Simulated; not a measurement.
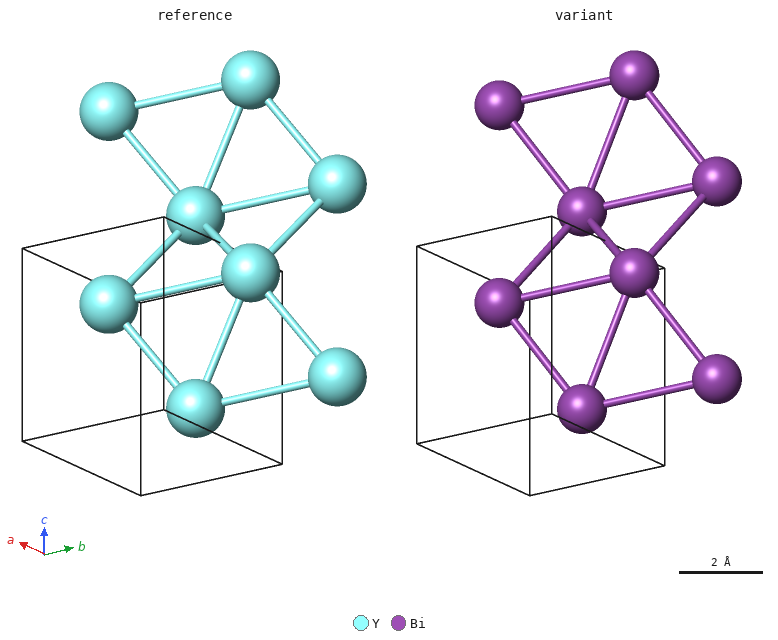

Left: solid Y (set up in P6_3/mmc). Right: the same structure after one change, at the same scale. Style: ball-and-stick. Shown: the cell of the calculation, repeated 1 × 2 × 2 with one cell outlined, from a free direction.

Method: DFT r2SCAN, scalar-relativistic, plane waves, PAW. Set-up: plane-wave cutoff 500 eV; k-point mesh 12 × 12 × 8; occupations gaussian; smearing width 0.1 eV; no spin polarisation.

What was changed?

Every yttrium atom is replaced by bismuth, which gives Bi. Cell and atoms are relaxed again (to zero pressure within 0.1 GPa, forces under 0.01 eV/Å).

And its effect?

The volume per atom goes from 33.45 to 31.09 Å³. The volume changes by −7.1 %, with a = b 3.682 → 3.507 Å (−4.8 %), c 5.697 → 5.838 Å (+2.5 %). The space group stays P6_3/mmc (No. 194).

Timing: of two of the runs behind this (r2SCAN cell relaxation), the shorter took 19 s of wall time and the longer 20 s, on one thread of AMD EPYC 9R45 (Zen 5) or Intel Xeon 6975P-C (Granite Rapids). Shared hosts; development build.
